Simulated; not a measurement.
# Calculations on YOF

## 1. A change

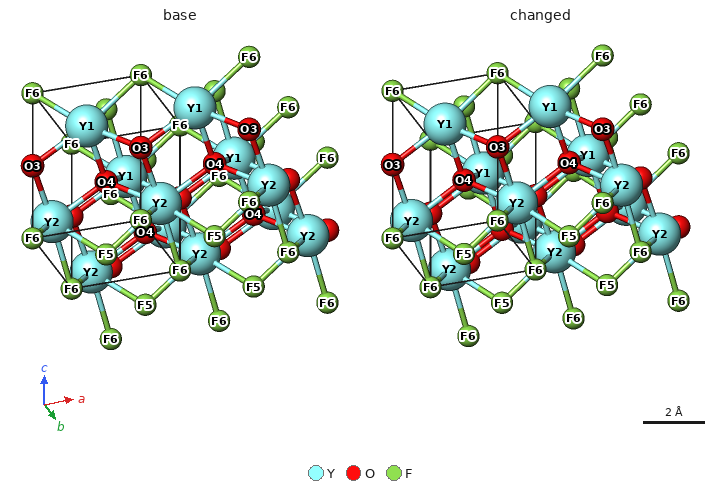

Left: solid YOF (set up in P4/nmm). Right: the same structure after one change, at the same scale. The picture is a ball-and-stick view of the cell of the calculation, repeated 2 × 2 × 1 with one cell outlined, seen from a free direction.

The calculation used DFT PBEsol, scalar-relativistic, plane waves, PAW. Settings: plane-wave cutoff 420 eV; k-point mesh 6 × 6 × 4; occupations gaussian; smearing width 0.02 eV; no spin polarisation.

Which change leads from the left to the right?

Answer. Biaxial strain in the a–b plane, −3.0 %, is applied. The c axis and the atoms are relaxed.

What does the change do?

Answer. The energy rises by 24.6 meV per atom. The pressure goes from 0.0 to 7.0 GPa. The principal stresses (compression positive) are 0.0 GPa along c and 10.4 GPa across it. The gap on the k-mesh goes from 5.06 to 5.11 eV. Cell: a = b 3.811 → 3.697 Å (−3.0 %), c 5.421 → 5.512 Å (+1.7 %). Volume −4.3 %. The largest moves relative to the cell, 0.014 Å, are those of Y1 and Y2. Y2 goes along −c. O and F stay in place. Among the bonded contacts that change: F–Y 2.466 → 2.430 Å, O–Y 2.223 → 2.192 Å. The space group stays P4/nmm (No. 129).

## 2. A change

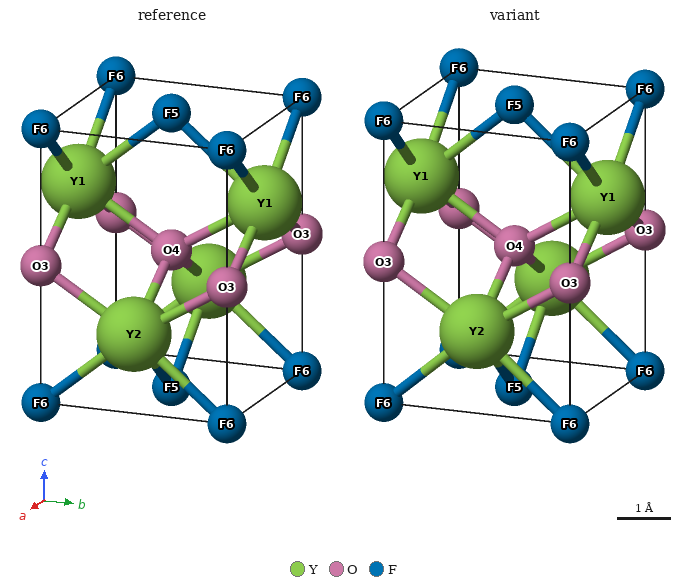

Left: crystalline YOF (set up in P4/nmm). Right: the same structure after one change, at the same scale. Style: ball-and-stick. Shown: the cell of the calculation, from a free direction.

Computed with DFT PBEsol, scalar-relativistic, plane waves, PAW. Set-up: plane-wave cutoff 420 eV; k-point mesh 6 × 6 × 4; occupations gaussian; smearing width 0.02 eV; no spin polarisation.

**What was changed?**

Strain along c alone, +3.0 %, is applied. The other axes are held and the atoms relaxed.

**What does the change do?**

It costs 8.8 meV per atom. Pressure: 0.0 GPa before, −3.5 GPa after. The principal stresses (compression positive) are −7.1 GPa along c and −1.7 GPa across it. The gap on the k-mesh goes from 5.06 to 4.96 eV. Cell: a = b unchanged at 3.811 Å, c 5.421 → 5.584 Å (+3.0 %). Volume +3.0 %. The largest moves relative to the cell, 0.010 Å, are those of Y1 and Y2. Y2 goes along +c. O and F stay in place. Some distances before and after: F–Y 2.466 → 2.502 Å, O–Y 2.223 → 2.236 Å. The space group stays P4/nmm (No. 129).

## 3. Series

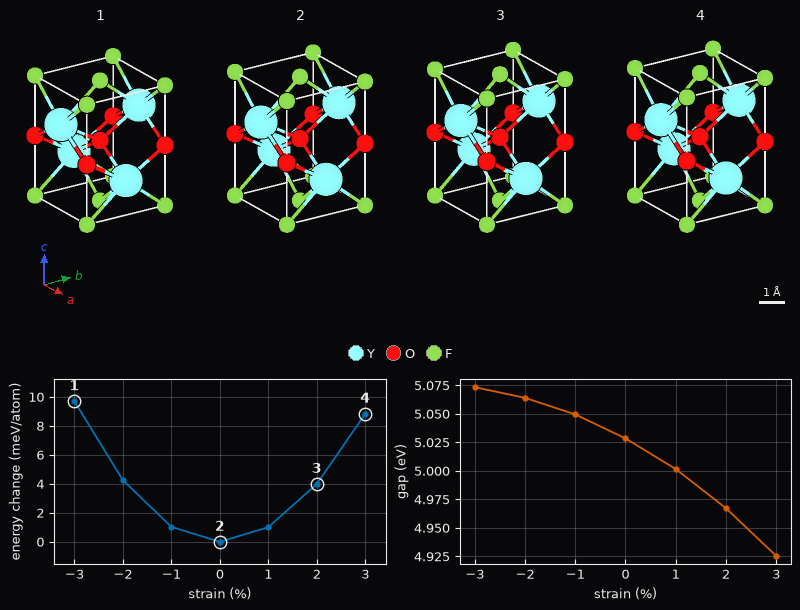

Members of a series of calculations on solid YOF (set up in P4/nmm), marked on the first curve. Style: ball-and-stick. Shown: the cell of the calculation, from a free direction.

Level of theory: DFT PBEsol, scalar-relativistic, plane waves, PAW. Settings: plane-wave cutoff 420 eV; k-point mesh 6 × 6 × 4; occupations gaussian; smearing width 0.02 eV; no spin polarisation.

**Describe the series.**

Strain along c alone, the other axes held, atoms relaxed. 1 (strain −3.0 %): energy change 9.7 meV/atom, volume 12.73 Å³ per atom, gap 5.07 eV. 2 (strain 0.0 %): energy change 0.0 meV/atom, volume 13.12 Å³ per atom, gap 5.03 eV. 3 (strain 2.0 %): energy change 4.0 meV/atom, volume 13.38 Å³ per atom, gap 4.97 eV. 4 (strain 3.0 %): energy change 8.8 meV/atom, volume 13.52 Å³ per atom, gap 4.93 eV. The rest compares 1 with 4. The volume changes by +6.2 %, with a = b unchanged at 3.811 Å, c 5.259 → 5.584 Å (+6.2 %). Among the bonded contacts that change: F–Y 2.431 → 2.502 Å, O–Y 2.210 → 2.236 Å.

Wall-clock times with 6 atoms in the input, where recorded: PBEsol single point, 5.8 s; PBEsol relaxation (6 runs), 13 to 17 s each; PBEsol cell relaxation, 22 s. They ran on one thread of Intel Xeon at 2.7 GHz. Launch command: `dft run input.yaml --threads 1 --pin off --max-ram 2560MiB --backend cpu --events-out ev --progress --plain --runs-dir out`. This isn't a like-for-like benchmark. The hosts were shared, and the program was a development build.
